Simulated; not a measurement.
## Density-of-states calculation of SnSe

System: SnSe (Fm-3m, 2 atoms in the cell).
Method: DFT HSE06 form with screening 0.4 1/A, scalar-relativistic, plane waves, PAW, no spin polarisation.

The structure derives from an entry of the Crystallography Open Database.

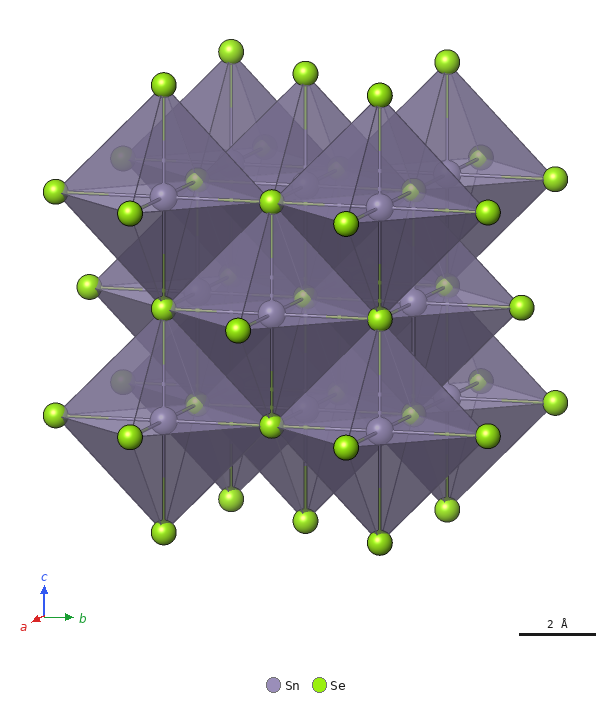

*The input geometry (polyhedral view of the cell 4 times as large as that of the calculation, set on its symmetry axes, seen slightly off an axis; polyhedra are completed across the faces of the cell). An atom can appear more than once, as a periodic image.*

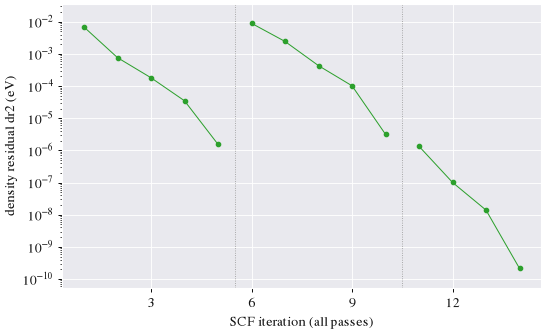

*Convergence of the self-consistent field: density residual dr2 against the SCF iteration. The run starts with a semilocal functional; after that each stretch between dotted lines is one SCF of the hybrid functional between two exact rebuilds of the exchange operator by the outer loop. Early passes are stopped at a loose threshold.*

The passes take 5, 5 and 4 iterations.

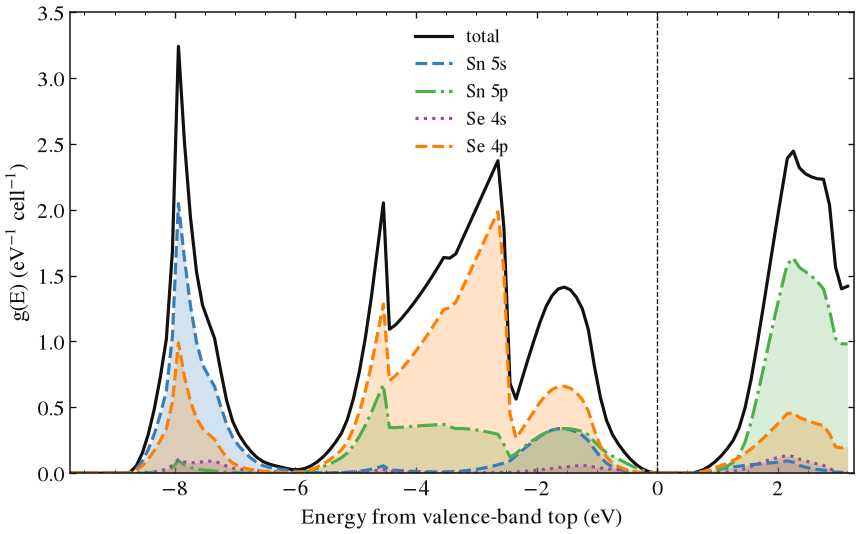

*Density of states (projected on Löwdin-orthogonalised atomic shells), with energies from the valence-band top.*

There is a gap of 0.52 eV on the k-point mesh.

These pictures come from the run below.

**Input file**
```yaml
crystal:
  lattice:
    - [0.0, 3.0099999632, 3.0099999632]
    - [3.0099999632, 0.0, 3.0099999632]
    - [3.0099999632, 3.0099999632, 0.0]
  atoms:
    - { symbol: Sn, position: [0.0, 0.0, 0.0] }
    - { symbol: Se, position: [0.5, 0.5, 0.5] }
basis:
  ecutwfc: 420
  ecutrho_ratio: 4
kpoints:
  mp_grid: { grid: [4, 4, 4] }
hamiltonian:
  xc: { preset: hse06, exx: { coeff: 0.25, omega: 0.4 } }
scf:
  occupations: { method: gaussian, width: 0.05 }
  n_extra_bands: 9
output:
  forces: true
  stress: true
  eigenvalues: true
  populations: true
  dos: { projected: true, de: 0.02 }
```

Run as:
```bash
dft run input.yaml --threads 4 --pin off --max-ram 8192MiB --backend cpu --events-out ev --progress --plain --runs-dir out
```

**The program's output**
```
Warning: output.stress: scf.convergence.dr2_threshold = 1e-7 eV (the SCF's general default) is looser than the 2e-10 eV advised for a printed stress (1e-10 eV for each atom of the cell: 2). What an SCF threshold leaves in a stress goes as its square root, and in the free energy as the threshold itself, and one threshold admits the most on a small cell: of the crystals measured, under no hybrid functional and no lock of the moments, on runs that ended without the residual-converged pass, on stresses that held no estimate of that error, the worst erred by over 100 MPa in a component at 1e-7 eV an atom and by under 5 at 1e-10. Set scf.convergence.dr2_threshold to 2e-10 eV or tighter. The threshold is an SCF's pass mark: one that does not reach it within its budget of iterations ends unconverged, or closes short of it on a stop that the run arms, and scf.convergence.dr2_threshold's page says what that costs each kind of run
Warning: output.stress: scf.exx.energy_threshold = 1e-6 eV is looser than the 2e-8 eV advised for a stress under a hybrid functional (1e-8 eV for each atom of the cell: 2). Every SCF of the exchange loop can meet its threshold on dr2 while the loop round them stops early: no threshold on dr2 bounds what that leaves in the stress. Set scf.exx.energy_threshold to 2e-8 eV or tighter. The threshold is the loop's pass mark: a loop that does not reach it within its budget of cycles ends unconverged, and scf.exx.energy_threshold's page has the law
scf.n_extra_bands = 9 over 15 filled bands (N_el = 30.0): the run solves 24 bands
Engine: dft, aarch64-unknown-linux-gnu
Pseudopotentials: kind: paw
Pseudopotential: Sn, paw, valence charge 14, recommended cutoff 420 eV (normal), Sn.paw
Pseudopotential: Se, paw, valence charge 16, recommended cutoff 420 eV (normal), Se.paw
Functional definition: unnamed
  parameter a_1 = 0.25
  parameter omega_1 = 0.4/angstrom
  exchange = pbe_x + (-a_1)*pbe_x_sr(omega_1) + a_1*exact_x_sr(omega_1)
  correlation = pbe_c
Crystal: 2 atoms, lattice volume = 54.542 Å³
Basis set: ecut = 420 eV, 1067 PW (Γ), exchange–correlation on 60×60×60 points (8 copies of the dense FFT grid, shifted against one another)
Bands: 24, of which v1, the nominal top of the filled ones, is band 15 counted from 1 (14 counted from 0)
Symmetry: 48 space group operations
Space group: Fm-3m (ITA 225), of the structure as read, at distance tolerance 3.8e-5 Å
k-points: 8 of 64
Non-local potential: Sn, projectors of the file, l = 0: 2, l = 1: 2, l = 2: 2, l = 3: 2
Non-local potential: Se, projectors of the file, l = 0: 2, l = 1: 2, l = 2: 3, l = 3: 1
PAW form: soft (Blöchl's): semilocal exchange-correlation on the pseudo side does not see the compensation charge
PAW frozen core: Sn, regenerated for the run's functional, and the local potential with it (the file was generated under x = pbe(κ = 0.804, μ = 0.2195149727645171), c = pbe(β = 0.06672455060314922))
PAW frozen core: Se, regenerated for the run's functional, and the local potential with it (the file was generated under x = pbe(κ = 0.804, μ = 0.2195149727645171), c = pbe(β = 0.06672455060314922))
PAW one-centre angular grid: Sn, 590 points (default); XC on 64 Gauss nodes
PAW one-centre angular grid: Se, 590 points (default); XC on 64 Gauss nodes
Initial density: superposition of atomic densities (neutral atoms: chi_scale 0, normalization atom), corrected by the library's trained network
Initial wavefunctions: pseudopotential atomic-orbital guess
Functional: x = pbe(κ = 0.804, μ = 0.2195149727645171), c = pbe(β = 0.06672455060314922), warm-up for x = pbe(κ = 0.804, μ = 0.2195149727645171) + 0.25 (exact − pbe) at short range (hse, ω = 0.4 Å⁻¹), c = pbe(β = 0.06672455060314922)
SCF iter   1: F=—  HF=-11494.209674 eV  |F-HF|=—  |Δ(HF+E_count)|=         —  Δρ=2.82e-3  dr2=6.84e-3  ethr=1.77e-3  ⟨swp⟩=11.9  Hψ=906  notcnv=0
preconditioner: auto → none  [insulator: Δε(μ)=0.584 eV  Ē_g=21.387 eV  σ=0.050 eV  W_gap=1.00  n_scr=14 (ndim 8)  ℏωp=22.5 eV  f_vac=0.016  D(μ)=0.00/eV (n_scr^D=0)]
SCF iter   2: F=—  HF=-11494.208744 eV  |F-HF|=—  |Δ(HF+E_count)|=   9.30e-4  Δρ=1.20e-3  dr2=7.64e-4  ethr=2.28e-5  ⟨swp⟩=4.6  Hψ=472  notcnv=0  defer=2
SCF iter   3: F=—  HF=-11494.208674 eV  |F-HF|=—  |Δ(HF+E_count)|=   7.01e-5  Δρ=6.46e-4  dr2=1.81e-4  ethr=2.55e-6  ⟨swp⟩=3.2  Hψ=371  notcnv=0  defer=1
SCF iter   4: F=—  HF=-11494.208721 eV  |F-HF|=—  |Δ(HF+E_count)|=   4.76e-5  Δρ=2.17e-4  dr2=3.48e-5  ethr=6.03e-7  ⟨swp⟩=3.1  Hψ=327  notcnv=0  defer=1
iter 5 solved again at ethr=5.25e-9 eV; its pass at ethr=1.16e-7 eV (dr2=1.58e-6 eV) is discarded
SCF iter   5: F=-11494.208727 eV  HF=-11494.208727 eV  |F-HF|=3.90e-7  |Δ(HF+E_count)|=   5.48e-6  Δρ=4.67e-5  dr2=1.54e-6  ethr=5.25e-9  ⟨swp⟩=3.8  Hψ=764  notcnv=0  defer=1
SCF 1 stopped early in 5 iterations: F = -11494.208727 eV  dr2 = 1.54e-6
  greatest PAW one-centre occupation: 1.000 electrons in one spin orbital (limit 2), on the Se atom at site 1 (counted from 0), in its partial waves of l = 2
Initial density: handed on by an earlier stage of this run
Initial wavefunctions: those handed on with the density
Functional: x = pbe(κ = 0.804, μ = 0.2195149727645171) + 0.25 (exact − pbe) at short range (hse, ω = 0.4 Å⁻¹), c = pbe(β = 0.06672455060314922)
Exchange kernel: α = 0.2500, screened, ω = 0.4000 Å⁻¹, Wigner–Seitz truncation, v(0) = 282.7362 eV·Å³, q-mesh 4×4×4, nearest image of the exchange supercell L = 17.03 Å, pair-density grid 15×15×15, without the augmentation charges, whose exchange is taken in its separable form by FFT convolution over the k-point mesh (sized by the pseudopotential files, 24×24×24 at the most), smooth part of the exact exchange by density-matrix convolution
Frozen-core exchange: fock
SCF iter   1: F=—  HF=-11499.639839 eV  |F-HF|=—  |Δ(HF+E_count)|=         —  Δρ=4.39e-3  dr2=8.94e-3  ethr=5.13e-8  ⟨swp⟩=9.8  Hψ=1056  notcnv=0
preconditioner: auto → none  [insulator: Δε(μ)=0.508 eV  Ē_g=14.283 eV  σ=0.050 eV  W_gap=1.00  n_scr=14 (ndim 8)  ℏωp=15.9 eV  f_vac=0.009  D(μ)=0.00/eV (n_scr^D=0)]
SCF iter   2: F=—  HF=-11499.633033 eV  |F-HF|=—  |Δ(HF+E_count)|=   6.81e-3  Δρ=2.17e-3  dr2=2.44e-3  ethr=5.13e-8  ⟨swp⟩=4.8  Hψ=650  notcnv=0
SCF iter   3: F=—  HF=-11499.632593 eV  |F-HF|=—  |Δ(HF+E_count)|=   4.39e-4  Δρ=6.71e-4  dr2=4.31e-4  ethr=5.13e-8  ⟨swp⟩=4.0  Hψ=582  notcnv=0
SCF iter   4: F=—  HF=-11499.635826 eV  |F-HF|=—  |Δ(HF+E_count)|=   3.23e-3  Δρ=5.47e-4  dr2=1.02e-4  ethr=5.13e-8  ⟨swp⟩=4.4  Hψ=619  notcnv=0
SCF iter   5: F=-11499.635785 eV  HF=-11499.635785 eV  |F-HF|=5.46e-7  |Δ(HF+E_count)|=   4.07e-5  Δρ=7.34e-5  dr2=3.16e-6  ethr=5.13e-8  ⟨swp⟩=3.9  Hψ=434  notcnv=0
SCF 2 stopped early in 5 iterations: F = -11499.635785 eV  dr2 = 3.16e-6
hybrid outer 1: dexx = +3.493e-3 eV, tail = 5.26e-5 eV
Exchange kernel: α = 0.2500, screened, ω = 0.4000 Å⁻¹, Wigner–Seitz truncation, v(0) = 282.7362 eV·Å³, q-mesh 4×4×4, nearest image of the exchange supercell L = 17.03 Å, pair-density grid 15×15×15, without the augmentation charges, whose exchange is taken in its separable form by FFT convolution over the k-point mesh (sized by the pseudopotential files, 24×24×24 at the most), smooth part of the exact exchange by density-matrix convolution
Frozen-core exchange: fock
SCF iter   1: F=—  HF=-11499.635802 eV  |F-HF|=—  |Δ(HF+E_count)|=         —  Δρ=5.81e-5  dr2=1.34e-6  ethr=8.77e-7  ⟨swp⟩=4.2  Hψ=424  notcnv=0
preconditioner: auto → none  [insulator: Δε(μ)=0.517 eV  Ē_g=14.266 eV  σ=0.050 eV  W_gap=1.00  n_scr=14 (ndim 8)  ℏωp=15.9 eV  f_vac=0.009  D(μ)=0.00/eV (n_scr^D=0)]
SCF iter   2: F=—  HF=-11499.635802 eV  |F-HF|=—  |Δ(HF+E_count)|=   2.07e-7  Δρ=1.85e-5  dr2=1.01e-7  ethr=3.94e-9  ⟨swp⟩=4.0  Hψ=495  notcnv=0
SCF iter   3: F=—  HF=-11499.635802 eV  |F-HF|=—  |Δ(HF+E_count)|=   2.41e-7  Δρ=5.17e-6  dr2=1.39e-8  ethr=2.81e-10  ⟨swp⟩=4.4  Hψ=490  notcnv=0  defer=1
SCF iter   4: F=-11499.635802 eV  HF=-11499.635802 eV  |F-HF|=1.96e-10  |Δ(HF+E_count)|=   5.59e-9  Δρ=8.19e-7  dr2=2.14e-10  ethr=4.39e-11  ⟨swp⟩=3.2  Hψ=390  notcnv=0  defer=2
SCF 3 converged in 4 iterations: F = -11499.635802 eV  dr2 = 2.14e-10
  Residual-converged pass: ⟨swp⟩=3.1  Hψ=367  notcnv=0  max |occ|·‖R‖ = 2.4e-6 eV (tolerance 2.4e-6 eV)  dr2=2.20e-10  dr2_onsite=5.44e-10  max |Δocc| = 1.7e-20
hybrid outer 2: dexx = +2.797e-7 eV, tail = 1.11e-8 eV, Δε = 3.79e-3 eV (about 1.18e-4 eV left of the loop's levels)
hybrid SCF converged: 2 outer / 9 inner (+5 warm-up), last move |dexx| = 2.80e-7 eV, tail = 1.11e-8 eV
Stability not checked: this state was not tested for a lower state beside it, because the functional holds exact exchange (a hybrid, or Hartree-Fock), whose exchange loop this test does not read (fock_operator; see scf.lower_state_search)
Free energy (F): -11499.635802 eV
Frozen-core exchange: fock
Harris-Foulkes:  -11499.635802 eV  (|F-HF|=1.96e-10)
Internal energy: -11499.635802 eV  (E = F + TS)
E sigma→0 (E₀):  -11499.635802 eV
Fermi energy:    9.343844 eV
--- Per-component energies (eV) ---
  E_band       = -543.423324
  E_kinetic    = 300.919097
  E_local      = -3319.960027  (includes V_loc(G=0)·N_el)
  E_nonlocal   = -629.804101
  E_hartree    = 1748.204619
  E_xc         = -394.081258
  E_vxc        = -160.181275  (∫ρ·V_xc dr)
  E_exx        = -93.681403  (= α·E_x^exact, valence–valence)
  E_paw        = -6047.981601  (= ΣΔE_a)
  E_vpaw       = -43.443345  (= ΣTr[D̂ρ^β])
  E_aug_tail   = -0.000576  (compensation charges beyond the density's cutoff)
  E_ewald      = -3062.386024
  E_core_change = -0.864529  (= ΣΔE_core)
  E_smearing   = -0.000000  (= −TS)
  E_closure    = -0.000000  (closes the sum)
  Σ components = -11499.635802   (vs F -11499.635802, Δ=-3.64e-12)
--- Forces (eV/Å), atoms counted from 1 ---
  atom   1  Sn    -0.00000000     0.00000000    -0.00000000
  atom   2  Se    -0.00000000     0.00000000    -0.00000000
  max |Σ_I F_I| component: 1.66e-29 eV/Å
--- Stress (GPa, compression-positive) ---
       -1.513069       0.000000      -0.000000
        0.000000      -1.513069       0.000000
       -0.000000      -0.000000      -1.513069
  P = ⅓ Tr σ = -1.5131 GPa (-15.131 kbar)
--- Band table (eV; the first three rows and the last of 8) ---
  k-point 0: bands = ["-42.5625", "-42.5625", "-42.5590", "-42.5590", "-42.5590", "-14.6491", "-14.6491", "-14.6403", "-14.6403", "-14.6403", "-6.1584", "3.6829", "6.4738", "6.4738", "6.4738", "13.6797", "13.6797", "13.6797", "15.1165", "15.1165", "15.1165", "17.4867", "17.4867", "17.4923"]
  k-point 1: bands = ["-42.5625", "-42.5625", "-42.5590", "-42.5590", "-42.5590", "-14.6528", "-14.6528", "-14.6391", "-14.6349", "-14.6349", "-5.7176", "1.7577", "6.5582", "6.5582", "7.9205", "11.3407", "11.6419", "11.6419", "15.4211", "16.5094", "16.5094", "20.8601", "20.8601", "20.9234"]
  k-point 2: bands = ["-42.5625", "-42.5625", "-42.5590", "-42.5589", "-42.5589", "-14.6570", "-14.6570", "-14.6380", "-14.6288", "-14.6288", "-5.1407", "0.2896", "6.7111", "6.7111", "9.0854", "9.6023", "10.3862", "10.3862", "17.5937", "19.5927", "19.6759", "19.6759", "20.6122", "20.6122"]
  k-point 7: bands = ["-42.5625", "-42.5625", "-42.5590", "-42.5590", "-42.5589", "-14.6702", "-14.6489", "-14.6350", "-14.6350", "-14.6229", "-4.8085", "1.5785", "3.8208", "3.8208", "8.0120", "10.6679", "14.0455", "14.0455", "16.6356", "16.6356", "20.7731", "22.3499", "22.5414", "23.2920"]
--- Löwdin populations: 2 sites ---
  site symbol       q [e]
     0     Sn     13.6152
     1     Se     16.3197
  spilling = 0.002172 (of n_electrons = 30.000000)
```

**File populations.tsv**
```
# site	symbol	l	j	q
# orbitals = lowdin
# n_electrons = 30.000000
# spilling = 0.002172
0	Sn	0_5S	-	1.853540
0	Sn	1_5P	-	1.762928
0	Sn	2_4D	-	9.998701
1	Se	0_4S	-	1.845972
1	Se	1_4P	-	4.473880
1	Se	2_3D	-	9.999810
```

**Key numbers**

| quantity | value |
| --- | --- |
| outcome | converged |
| space group (tolerance 0.01 Å) | Fm-3m (225) |
| electrons treated | 30 |
| free energy | −11499.6358 eV |
| Fermi energy | 9.344 eV |
| gap on the k-point mesh | 0.52 eV |
| pressure | −1.51 GPa |
| largest force (length of the vector) | under 0.001 eV/Å |
| hardware | 4 threads of Arm Neoverse V1, 24 GiB of memory available, shared host |
| wall time | 6.7 s (CPU time 22 s) |
| peak memory | 0.78 GiB |

**Remarks**

Warnings of the run: the exchange loop's threshold is looser than advised for the stress; the SCF threshold is looser than advised for the printed stress.
